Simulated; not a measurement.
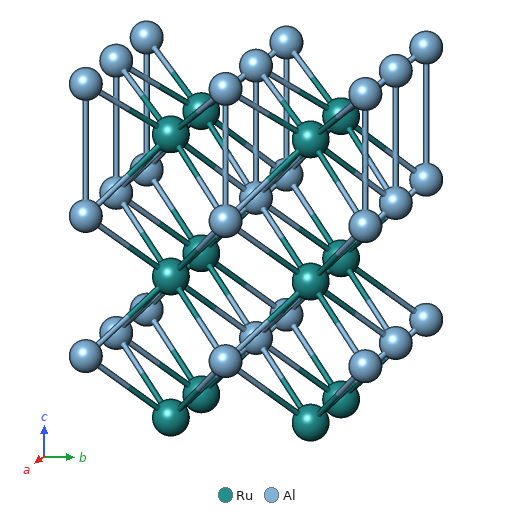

System: O on a slab of content AlRu. The picture shows the clean slab (repeated in the plane, vacuum cut away).

Starting cell:
```
CELL_PARAMETERS angstrom
2.97640 0.00000 0.00000
0.00000 2.97640 0.00000
0.00000 0.00000 24.44100
ATOMIC_POSITIONS crystal
Ru 0.50000 0.50000 0.34778
Al 0.00000 0.00000 0.40867
Ru 0.50000 0.50000 0.46956
Al 0.00000 0.00000 0.52963
Ru 0.50000 0.50000 0.59230
Al 0.00000 0.00000 0.64368
```

How it was computed, with an electronic-structure code: adsorption at several starting sites on a slab cut from the named crystal, one adsorbate a surface cell, the lower planes held, the adsorption energy counts from the clean slab and the free, spin-polarised adsorbate, negative where bound, plane waves with PAW datasets, Γ-centred k mesh. Level: PBEsol, no spin polarisation.

- crystal formula: AlRu
- crystal space group number: 221
- Miller index h: 1
- Miller index k: 0
- Miller index l: 0
- top plane: Al
- bottom plane: Ru
- planes: 6
- surface cell: (1, 1)
- slab thickness as cut: 7.44 Å
- vacuum: 17 Å
- surface area: 8.859 Å²
- wave cutoff: 420 eV
- k mesh: 10×10×1
- occupations: Gaussian
- smearing width: 0.1 eV
- boundary: dipole corrected
- adsorbate: O

Sites are named by a rule of distances and placed in fractions of the cell vectors a and b; the slab's top layers relax too; key: 1 = top site at (0.00, 0.00); 2 = bridge site at (0.00, 0.50); 3 = hollow over site at (0.50, 0.50).

Predict the adsorption energy of each starting site.

Among these starts the lowest is no. 2, at −6.409 eV; the next, no. 3, is 0.271 eV higher. In rising order: no. 2 (−6.409), no. 3 (−6.138), no. 1 (−3.558), in eV. The height over highest slab atom, in Å, is 1.694 for no. 1, 0.871 for no. 2 and 0.660 for no. 3. The dipole change, in e Å, is −0.328 for no. 1, −0.178 for no. 2 and −0.064 for no. 3.

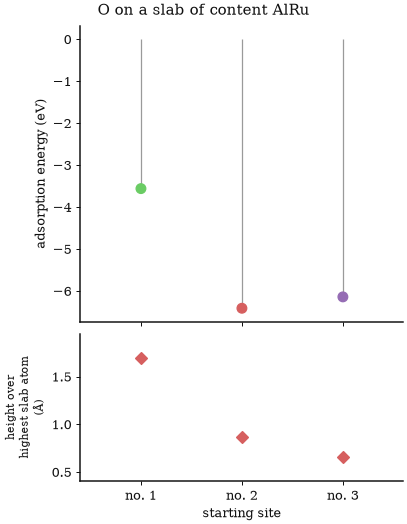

Caveats: no spin polarisation, a magnetic state may lie lower; xc potential rough in thin density.

Time and hardware: 4 timed runs behind this (PBEsol relaxation; inputs of 6 to 7 atoms) took 39 s to 3.7 min of wall time each, on 1 to 2 threads of Arm Neoverse V2 or Intel Xeon at 2.5 GHz (Skylake/Cascade Lake). Launch command of the longest: `dft run input.yaml --threads 1 --pin off --max-ram 2560MiB --backend cpu --events-out ev --progress --plain --runs-dir out`. The hosts were shared, and the program was a development build.
